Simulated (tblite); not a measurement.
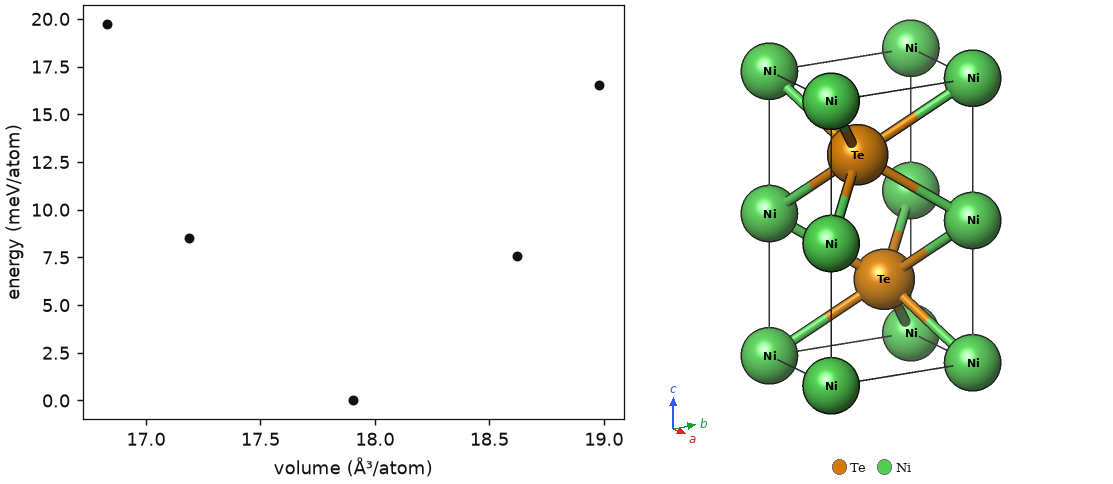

The picture above shows the energy against volume for NiTe, space group P6_3/mmc (No. 194). The conventional cell is drawn beside the plot.

Cell as given: a = 3.912 Å, b = 3.912 Å, c = 5.403 Å, α = 90.00°, β = 90.00°, γ = 120.00°; 4 atoms.

Calculation (tblite 0.8.0): tight-binding or semiempirical theory, collinear spins; energies at scaled volumes of the given cell, shape and fractions fixed, counted from the fit's minimum, third-order Birch-Murnaghan fit. Level: GFN1-xTB, collinear spin.

```csv
setting,value
k mesh,1×1×1
occupations,Fermi–Dirac
smearing width,0.05 eV
potentials,the method's own minimal valence basis
fixed cell moment,2 μB
program settings,"supercell 3,3,2, atoms in supercell 72, unpaired electrons in supercell 36"
```

The points at volume 17.55 Å³/atom and 18.26 Å³/atom are left out of the plot. What values does the calculation give there?

```json
{"volume (Å³/atom)": "17.55", "energy (meV/atom)": "2.08"}
{"volume (Å³/atom)": "18.26", "energy (meV/atom)": "1.94"}
```

Note: gamma point supercell; shape and atomic fractions are frozen while scaling, which makes layered, chain and framework solids too stiff.

The tblite run behind this took 67 s of wall time on one thread of Arm Neoverse N1. The host was shared with other jobs, which can slow a run.
